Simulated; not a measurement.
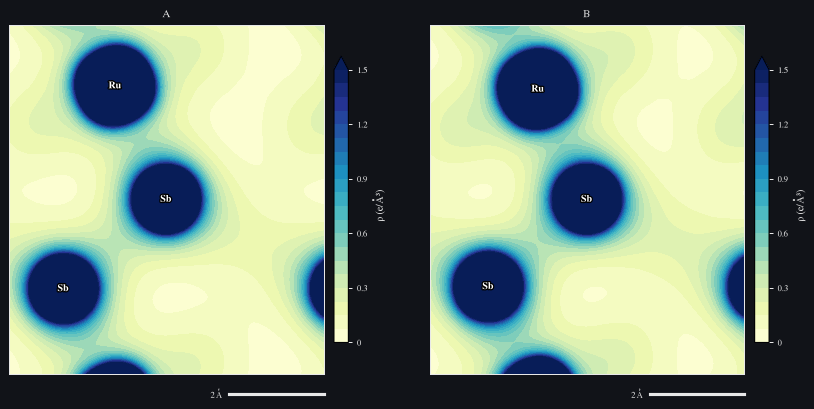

Sb₂Ru. The valence pseudo-density of two cells that differ in size and shape, on the (001) plane of each (indices in the axes of the calculation cell), at one length scale and on one colour scale: A has 21.5 Å³ an atom and B 19.6.

Space group Pnnm; computed without spin polarisation.

All numbers below come from DFT r2SCAN, scalar-relativistic, plane waves, PAW.

What changes from the larger cell to the smaller?

Answer. From the larger cell to the smaller, the shortest Sb–Sb contact goes from 2.89 to 2.80 Å, and the density at its midpoint from 0.39 to 0.45 e/Å³; Sb–Ru goes from 2.64 to 2.56 Å, and the density at its midpoint from 0.46 to 0.52 e/Å³; the pressure goes from 0.0 to 15 GPa.

Of two timed runs behind this (inputs of 6 atoms), the shorter took 2 min of wall time and the longer 3.3 min, on 2 threads of Arm Neoverse V2 or virtual AMD Turin (Zen 5). The hosts were shared, so the times are rough. The program was a development build.
